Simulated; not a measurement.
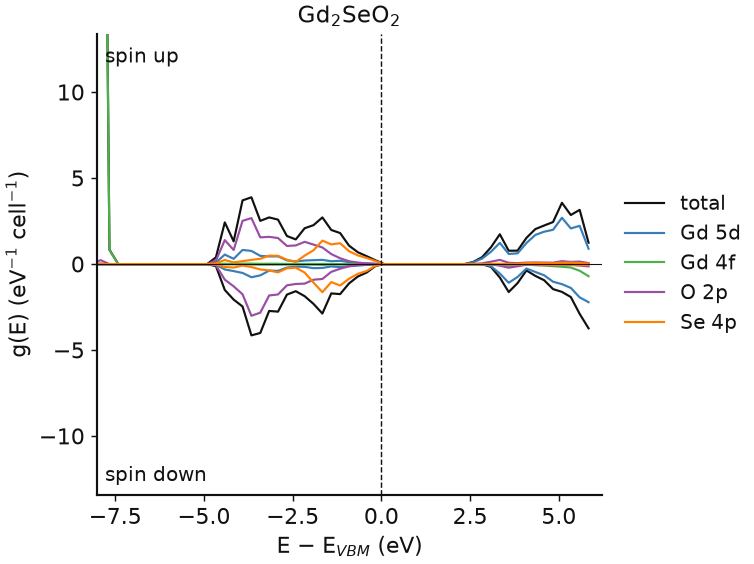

Density of states. Energies are counted from the top of the valence band. The partial curves are projected on Löwdin-orthogonalised atomic shells. Spin-down states are drawn negative.

The material is Gd₂SeO₂, space group P-3m1 (No. 164), 5 atoms in the cell; a = 3.90 Å, b = 3.90 Å, c = 6.91 Å, α = 90.00°, β = 90.00°, γ = 120.00°.

Method: DFT with r2SCAN, PAW plane waves, Ueff = 7.43 eV on Gd f, spin-polarised, 7×7×4 k mesh, 500 eV cutoff, Fermi-Dirac smearing of 0.042 eV.

Is there a gap at the Fermi level, and how wide?

Answer. There is a gap; over the k points computed it is 2.50 eV.

How wide is the upper valence band?

Answer. The upper group of valence states starts about 4.7 eV under the valence-band top, with a gap beneath it; it holds about 18 electrons a cell.

What is the character of the states on either side of the gap?

Answer. By projected weight, the top eV of the valence band is Se 4p (75 %); the bottom eV of the conduction band is Gd 5d (75 %) and O 2p (15 %). The gap is of charge-transfer type, from anion p to metal d states.

The atoms aren't at rest in this cell (largest force 0.4 eV/Å), so the relaxed material can differ. Spin-orbit coupling is left out, which matters for Gd.

Cost: the run behind this (5 atoms in its input) took 2.2 min of wall time on one thread (processor not recorded). The program was a development build.
